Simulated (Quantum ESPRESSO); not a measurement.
# Relaxation of cell and atoms, with input and output: Ge (part 1 of 2)

System: Ge (I4₁/amd, 2 atoms in the cell).
Method: Kohn-Sham DFT of a periodic cell, LDA, PseudoDojo 0.4.1 SR LDA standard, no spin polarisation (Quantum ESPRESSO 7.5).

The structure derives from a Materials Project entry.

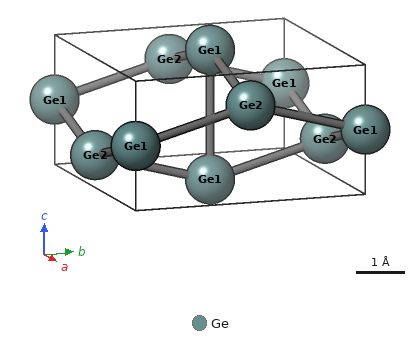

The structure (ball-and-stick view of the cell 2 times as large as that of the calculation, set on its symmetry axes, seen slightly off an axis; atoms are numbered from 1 in the order of the input). Near neighbours in the crystal (not all of them lie inside the picture): Ge has 6 Ge at 2.67 to 2.79 Å.

Results in brief:

```tsv
quantity	value
outcome	converged
space group (tolerance 0.01 Å)	I4₁/amd (141)
electrons treated	28
free energy	−4856.0649 eV
Fermi energy	12.613 eV
gap on the k-point mesh	none (metallic)
pressure	−0.03 GPa
final volume	35.86 Å³
largest force (length of the vector) at the end	under 0.001 eV/Å
final cell	a = 3.859 Å, b = 3.859 Å, c = 3.859 Å, α = 97.36°, β = 97.36°, γ = 138.06°
hardware	1 thread of Arm Neoverse V1, 24 GiB of memory available, shared host
wall time	12 min
peak memory	0.16 GiB
```

The input:
```
&CONTROL
  calculation = 'vc-relax'
  prefix = 'pwscf'
  outdir = './tmp'
  pseudo_dir = './pseudo'
  tprnfor = .true.
  tstress = .true.
  disk_io = 'low'
  nstep = 40
  forc_conv_thr = 0.0004
  etot_conv_thr = 1d-05
/
&SYSTEM
  ibrav = 0
  nat = 2
  ntyp = 1
  ecutwfc = 78
  nbnd = 21
  occupations = 'smearing'
  smearing = 'fd'
  degauss = 0.00367493
/
&ELECTRONS
  conv_thr = 4d-10
  electron_maxstep = 120
  mixing_beta = 0.5
/
&IONS
  ion_dynamics = 'bfgs'
/
&CELL
  cell_dynamics = 'bfgs'
  press = 0
  press_conv_thr = 0.3
/
ATOMIC_SPECIES
Ge    72.6300 Ge.upf
CELL_PARAMETERS angstrom
  -2.5744897190    2.5744897190    1.3974126432
   2.5744897190   -2.5744897190    1.3974126432
   2.5744897190    2.5744897190   -1.3974126432
ATOMIC_POSITIONS crystal
Ge     0.5000000000    0.5000000000    0.0000000000
Ge     0.2500000000    0.7500000000    0.5000000000
K_POINTS automatic
11 11 11 0 0 0
```

Launched with:
```bash
OMP_NUM_THREADS=1 pw.x -in pw.in > pw.out
```

Output:
```
This program is part of the open-source Quantum ESPRESSO suite
     for quantum simulation of materials; please cite
         "P. Giannozzi et al., J. Phys.:Condens. Matter 21 395502 (2009);
         "P. Giannozzi et al., J. Phys.:Condens. Matter 29 465901 (2017);
         "P. Giannozzi et al., J. Chem. Phys. 152 154105 (2020);
          URL
     in publications or presentations arising from this work. More details at

     Message from routine setup:
     using ibrav=0 with symmetry is DISCOURAGED, use correct ibrav instead

     G-vector sticks info
     --------------------
     sticks:   dense  smooth     PW     G-vecs:    dense   smooth      PW
     Sum         897     897    289                23271    23271    4173

     Using Slab Decomposition

     bravais-lattice index     =            0
     lattice parameter (alat)  =       7.3696  a.u.
     unit-cell volume          =     250.0136 (a.u.)^3
     number of atoms/cell      =            2
     number of atomic types    =            1
     number of electrons       =        28.00
     number of Kohn-Sham states=           21
     kinetic-energy cutoff     =      78.0000  Ry
     charge density cutoff     =     312.0000  Ry
     scf convergence threshold =      4.0E-10
     mixing beta               =       0.5000
     number of iterations used =            8  plain     mixing
     energy convergence thresh.=      1.0E-05
     force convergence thresh. =      4.0E-04
     press convergence thresh. =      3.0E-01
     Exchange-correlation= SLA  PW   NOGX NOGC
                           (   1   4   0   0   0   0   0)
     nstep                     =           40

     celldm(1)=   7.369631  celldm(2)=   0.000000  celldm(3)=   0.000000
     celldm(4)=   0.000000  celldm(5)=   0.000000  celldm(6)=   0.000000

     crystal axes: (cart. coord. in units of alat)
               a(1) = (  -0.660153   0.660153   0.358326 )
               a(2) = (   0.660153  -0.660153   0.358326 )
               a(3) = (   0.660153   0.660153  -0.358326 )

     reciprocal axes: (cart. coord. in units 2 pi/alat)
               b(1) = (  0.000000  0.757401  1.395379 )
               b(2) = (  0.757401  0.000000  1.395379 )
               b(3) = (  0.757401  0.757401  0.000000 )

     PseudoPot. # 1 for Ge read from file:
     Ge.upf
     Pseudo is Norm-conserving + core correction, Zval = 14.0
     Generated using ONCVPSP code by D. R. Hamann
     Using radial grid of 1524 points,  6 beta functions with:
                l(1) =   0
                l(2) =   0
                l(3) =   1
                l(4) =   1
                l(5) =   2
                l(6) =   2

     atomic species   valence    mass     pseudopotential
     Ge               14.00    72.63000     Ge( 1.00)

     16 Sym. Ops., with inversion, found ( 8 have fractional translation)

   Cartesian axes

     site n.     atom                  positions (alat units)
         1        Ge     tau(   1) = (   0.0000000   0.0000000   0.3583256  )
         2        Ge     tau(   2) = (   0.6601526   0.0000000   0.1791628  )

     number of k points=   126  Fermi-Dirac smearing, width (Ry)=  0.0037

     Number of k-points >= 100: set verbosity='high' to print them.

     Dense  grid:    23271 G-vectors     FFT dimensions: (  48,  48,  48)

     Initial potential from superposition of free atoms

     starting charge      27.9987, renormalised to      28.0000
     Starting wfcs are   18 randomized atomic wfcs +    3 random wfcs

     Self-consistent Calculation

     iteration #  1     ecut=    78.00 Ry     beta= 0.50
     Davidson diagonalization with overlap
     ethr =  1.00E-02,  avg # of iterations =  3.6

     Threshold (ethr) on eigenvalues was too large:
     Diagonalizing with lowered threshold

     Davidson diagonalization with overlap
     ethr =  2.82E-05,  avg # of iterations =  5.7

     total energy              =    -356.91313077 Ry
     estimated scf accuracy    <       0.00813965 Ry

     iteration #  2     ecut=    78.00 Ry     beta= 0.50
     Davidson diagonalization with overlap
     ethr =  2.91E-05,  avg # of iterations =  1.0

     total energy              =    -356.91337224 Ry
     estimated scf accuracy    <       0.00128020 Ry

     iteration #  3     ecut=    78.00 Ry     beta= 0.50
     Davidson diagonalization with overlap
     ethr =  4.57E-06,  avg # of iterations =  2.1

     total energy              =    -356.91346889 Ry
     estimated scf accuracy    <       0.00008567 Ry

     iteration #  4     ecut=    78.00 Ry     beta= 0.50
     Davidson diagonalization with overlap
     ethr =  3.06E-07,  avg # of iterations =  2.2

     total energy              =    -356.91347752 Ry
     estimated scf accuracy    <       0.00000411 Ry

     iteration #  5     ecut=    78.00 Ry     beta= 0.50
     Davidson diagonalization with overlap
     ethr =  1.47E-08,  avg # of iterations =  2.0

     total energy              =    -356.91347815 Ry
     estimated scf accuracy    <       0.00000007 Ry

     iteration #  6     ecut=    78.00 Ry     beta= 0.50
     Davidson diagonalization with overlap
     ethr =  2.36E-10,  avg # of iterations =  3.0

     total energy              =    -356.91347819 Ry
     estimated scf accuracy    <       0.00000005 Ry

     iteration #  7     ecut=    78.00 Ry     beta= 0.50
     Davidson diagonalization with overlap
     ethr =  1.64E-10,  avg # of iterations =  2.1

     total energy              =    -356.91347820 Ry
     estimated scf accuracy    <          8.8E-09 Ry

     iteration #  8     ecut=    78.00 Ry     beta= 0.50
     Davidson diagonalization with overlap
     ethr =  3.13E-11,  avg # of iterations =  1.1

     total energy              =    -356.91347820 Ry
     estimated scf accuracy    <          4.3E-10 Ry

     iteration #  9     ecut=    78.00 Ry     beta= 0.50
     Davidson diagonalization with overlap
     ethr =  1.55E-12,  avg # of iterations =  2.0

     End of self-consistent calculation

     Number of k-points >= 100: set verbosity='high' to print the bands.

     the Fermi energy is    12.0444 ev

!    total energy              =    -356.91347820 Ry
     estimated scf accuracy    <          1.1E-11 Ry
     smearing contrib. (-TS)   =      -0.00057498 Ry
     internal energy E=F+TS    =    -356.91290322 Ry

     The total energy is F=E-TS. E is the sum of the following terms:
     one-electron contribution =    -137.18664847 Ry
     hartree contribution      =      90.20937071 Ry
     xc contribution           =     -85.85275636 Ry
     ewald contribution        =    -224.08286910 Ry

     convergence has been achieved in   9 iterations

     Forces acting on atoms (cartesian axes, Ry/au):

     atom    1 type  1   force =     0.00000000   -0.00000000    0.00000000
     atom    2 type  1   force =     0.00000000    0.00000000    0.00000000

     Total force =     0.000000     Total SCF correction =     0.000000

     Computing stress (Cartesian axis) and pressure

          total   stress  (Ry/bohr**3)                   (kbar)     P=      -25.47
  -0.00016668   0.00000000   0.00000000          -24.52        0.00        0.00
   0.00000000  -0.00016668  -0.00000000            0.00      -24.52       -0.00
   0.00000000   0.00000000  -0.00018599            0.00        0.00      -27.36

     BFGS Geometry Optimization
     Energy error            =      5.7E-04 Ry
     Gradient error          =      3.0E-31 Ry/Bohr
     Cell gradient error     =      2.7E+01 kbar

     number of scf cycles    =   1
     number of bfgs steps    =   0

     enthalpy           new  =    -356.9134782002 Ry

     new trust radius        =       0.0147039344 bohr
     new conv_thr            =       0.0000000004 Ry

     new unit-cell volume =    246.78144 a.u.^3 (    36.56924 Ang^3 )
     density =      6.59598 g/cm^3

CELL_PARAMETERS (angstrom)
  -2.563761563   2.563761563   1.390915141
   2.563761563  -2.563761563   1.390915141
   2.563761563   2.563761563  -1.390915141

ATOMIC_POSITIONS (crystal)
Ge               0.5000000000        0.5000000000        0.0000000000
Ge               0.2500000000        0.7500000000        0.5000000000

     NEW-OLD atomic charge density approx. for the potential
     New effective cutoffs (rho, wfc):  314.65   78.72

     Self-consistent Calculation

     iteration #  1     ecut=    78.00 Ry     beta= 0.50
     Davidson diagonalization with overlap
     ethr =  1.00E-06,  avg # of iterations =  4.0

     Threshold (ethr) on eigenvalues was too large:
     Diagonalizing with lowered threshold

     Davidson diagonalization with overlap
     ethr =  3.22E-09,  avg # of iterations =  4.5

     total energy              =    -356.91393242 Ry
     estimated scf accuracy    <       0.00000096 Ry

     iteration #  2     ecut=    78.00 Ry     beta= 0.50
     Davidson diagonalization with overlap
     ethr =  3.42E-09,  avg # of iterations =  1.0

     total energy              =    -356.91393241 Ry
     estimated scf accuracy    <       0.00000020 Ry

     iteration #  3     ecut=    78.00 Ry     beta= 0.50
     Davidson diagonalization with overlap
     ethr =  7.20E-10,  avg # of iterations =  1.0

     total energy              =    -356.91393242 Ry
     estimated scf accuracy    <          4.3E-09 Ry

     iteration #  4     ecut=    78.00 Ry     beta= 0.50
     Davidson diagonalization with overlap
     ethr =  1.52E-11,  avg # of iterations =  2.0

     total energy              =    -356.91393242 Ry
     estimated scf accuracy    <          7.7E-10 Ry

     iteration #  5     ecut=    78.00 Ry     beta= 0.50
     Davidson diagonalization with overlap
     ethr =  2.76E-12,  avg # of iterations =  2.0

     End of self-consistent calculation

     Number of k-points >= 100: set verbosity='high' to print the bands.

     the Fermi energy is    12.2690 ev

!    total energy              =    -356.91393242 Ry
     estimated scf accuracy    <          1.2E-10 Ry
     smearing contrib. (-TS)   =      -0.00058191 Ry
     internal energy E=F+TS    =    -356.91335051 Ry

     The total energy is F=E-TS. E is the sum of the following terms:
     one-electron contribution =    -135.63780945 Ry
     hartree contribution      =      89.65054257 Ry
     xc contribution           =     -85.86932620 Ry
     ewald contribution        =    -225.05675743 Ry

     convergence has been achieved in   5 iterations

     Forces acting on atoms (cartesian axes, Ry/au):

     atom    1 type  1   force =     0.00000000    0.00000000   -0.00000000
     atom    2 type  1   force =    -0.00000000    0.00000000    0.00000000

     Total force =     0.000000     Total SCF correction =     0.000000

     Computing stress (Cartesian axis) and pressure

          total   stress  (Ry/bohr**3)                   (kbar)     P=      -15.64
  -0.00010179   0.00000000   0.00000000          -14.97        0.00        0.00
   0.00000000  -0.00010179  -0.00000000            0.00      -14.97       -0.00
  -0.00000000  -0.00000000  -0.00011542           -0.00       -0.00      -16.98

     Energy error            =      4.5E-04 Ry
     Gradient error          =      1.5E-30 Ry/Bohr
     Cell gradient error     =      1.7E+01 kbar

     number of scf cycles    =   2
     number of bfgs steps    =   1

     enthalpy           old  =    -356.9134782002 Ry
     enthalpy           new  =    -356.9139324213 Ry

     CASE: enthalpy          _new < enthalpy          _old

     new trust radius        =       0.0220152339 bohr
     new conv_thr            =            4.0E-12 Ry

     new unit-cell volume =    242.03600 a.u.^3 (    35.86603 Ang^3 )
     density =      6.72530 g/cm^3

CELL_PARAMETERS (angstrom)
  -2.547934677   2.547934677   1.381168888
   2.547934677  -2.547934677   1.381168888
   2.547934677   2.547934677  -1.381168888

ATOMIC_POSITIONS (crystal)
Ge               0.5000000000        0.5000000000        0.0000000000
Ge               0.2500000000        0.7500000000        0.5000000000

     NEW-OLD atomic charge density approx. for the potential
     New effective cutoffs (rho, wfc):  318.87   79.83

     Self-consistent Calculation

     iteration #  1     ecut=    78.00 Ry     beta= 0.50
     Davidson diagonalization with overlap
     ethr =  1.00E-06,  avg # of iterations =  4.6

     Threshold (ethr) on eigenvalues was too large:
     Diagonalizing with lowered threshold

     Davidson diagonalization with overlap
     ethr =  6.50E-09,  avg # of iterations =  4.0

     total energy              =    -356.91419350 Ry
     estimated scf accuracy    <       0.00000217 Ry

     iteration #  2     ecut=    78.00 Ry     beta= 0.50
     Davidson diagonalization with overlap
     ethr =  7.75E-09,  avg # of iterations =  1.0

     total energy              =    -356.91419348 Ry
     estimated scf accuracy    <       0.00000044 Ry

     iteration #  3     ecut=    78.00 Ry     beta= 0.50
     Davidson diagonalization with overlap
     ethr =  1.58E-09,  avg # of iterations =  1.0

     total energy              =    -356.91419351 Ry
     estimated scf accuracy    <       0.00000001 Ry

     iteration #  4     ecut=    78.00 Ry     beta= 0.50
     Davidson diagonalization with overlap
     ethr =  3.83E-11,  avg # of iterations =  2.0

     total energy              =    -356.91419351 Ry
     estimated scf accuracy    <          1.2E-09 Ry

     iteration #  5     ecut=    78.00 Ry     beta= 0.50
     Davidson diagonalization with overlap
     ethr =  4.15E-12,  avg # of iterations =  2.0

     total energy              =    -356.91419351 Ry
     estimated scf accuracy    <          1.6E-10 Ry

     iteration #  6     ecut=    78.00 Ry     beta= 0.50
     Davidson diagonalization with overlap
     ethr =  5.85E-13,  avg # of iterations =  1.1

     total energy              =    -356.91419351 Ry
     estimated scf accuracy    <          5.2E-12 Ry

     iteration #  7     ecut=    78.00 Ry     beta= 0.50
     Davidson diagonalization with overlap
     ethr =  1.00E-13,  avg # of iterations =  2.0

     End of self-consistent calculation

     Number of k-points >= 100: set verbosity='high' to print the bands.

     the Fermi energy is    12.6089 ev

!    total energy              =    -356.91419351 Ry
     estimated scf accuracy    <          1.4E-12 Ry
     smearing contrib. (-TS)   =      -0.00059047 Ry
     internal energy E=F+TS    =    -356.91360303 Ry

     The total energy is F=E-TS. E is the sum of the following terms:
     one-electron contribution =    -133.31749266 Ry
     hartree contribution      =      88.81606898 Ry
     xc contribution           =     -85.89440265 Ry
     ewald contribution        =    -226.51777670 Ry

     convergence has been achieved in   7 iterations

     Forces acting on atoms (cartesian axes, Ry/au):

     atom    1 type  1   force =    -0.00000000   -0.00000000   -0.00000000
     atom    2 type  1   force =    -0.00000000   -0.00000000   -0.00000000

     Total force =     0.000000     Total SCF correction =     0.000000
```
